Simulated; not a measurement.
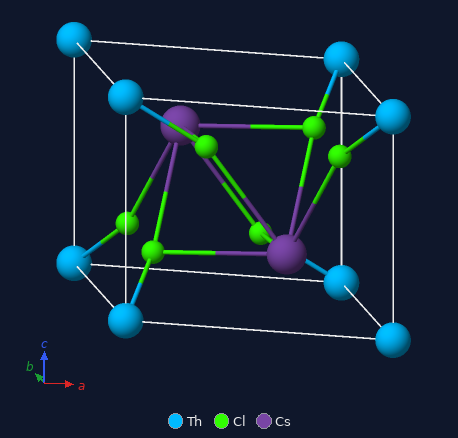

Crystal structure, ball-and-stick style, seen slightly off an axis. The wireframe shows the simulation cell.

Run with an electronic-structure code, DFT, PAW plane waves, PBE and these settings: a plane-wave cutoff of 420 eV, a 4×4×4 grid in reciprocal space, Fermi-Dirac smearing of 0.1 eV, no spin polarisation.

How are the electrons shared out in a Bader analysis?

Answer. Cs +0.89 e; Th +2.51 e; Cl -0.72 e. The transfer is large, as in an ionic solid.

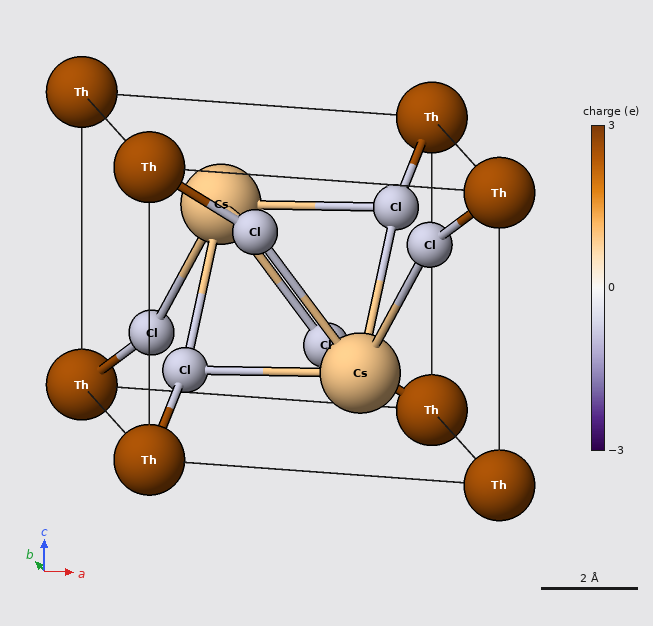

The atoms coloured by those charges.

The starting point was a structure as deposited in the Crystallography Open Database, scaled to 100.8 % of the listed volume. Cell shown after relaxation with DFT, PAW plane waves, PBE.

The run behind this (9 atoms in its input) took 1.8 min of wall time on 2 threads (processor not recorded). The program was a development build.
